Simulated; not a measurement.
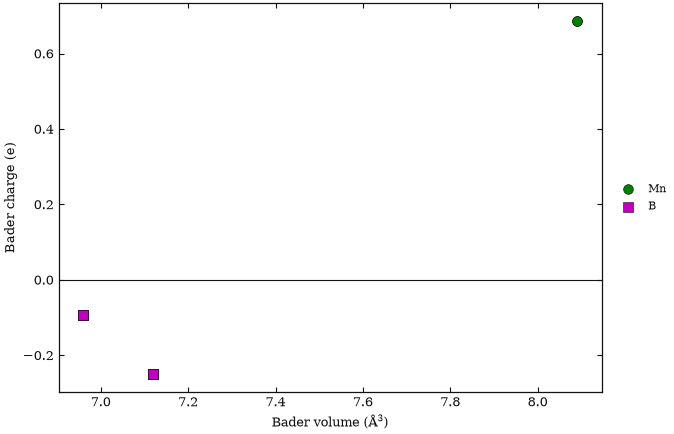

Bader charges of the atoms (positive: electrons lost), against the volumes of their basins.

Calculation on MnB4, space group Pnnm (No. 58), 10 atoms in the cell.

Computed with an electronic-structure code: DFT PBE, scalar-relativistic, plane waves, PAW, spin-polarised, 8×8×12 k mesh, 420 eV cutoff, Gaussian smearing of 0.1 eV.

**Which way does charge flow, and how much?**

The Bader charges are Mn +0.69 e and B from −0.25 to −0.09 e. Electrons move from Mn to B, 1.4 e a cell.

**Which atoms take the most room?**

Mn has the largest basins, 8.1 Å³ on average, and B the smallest, 7.0 Å³.

Time and hardware: a run of the calculation behind this (2 SCF iterations) needed 5.1 min of wall time on one thread of Arm Neoverse V2. Shared host; development build.
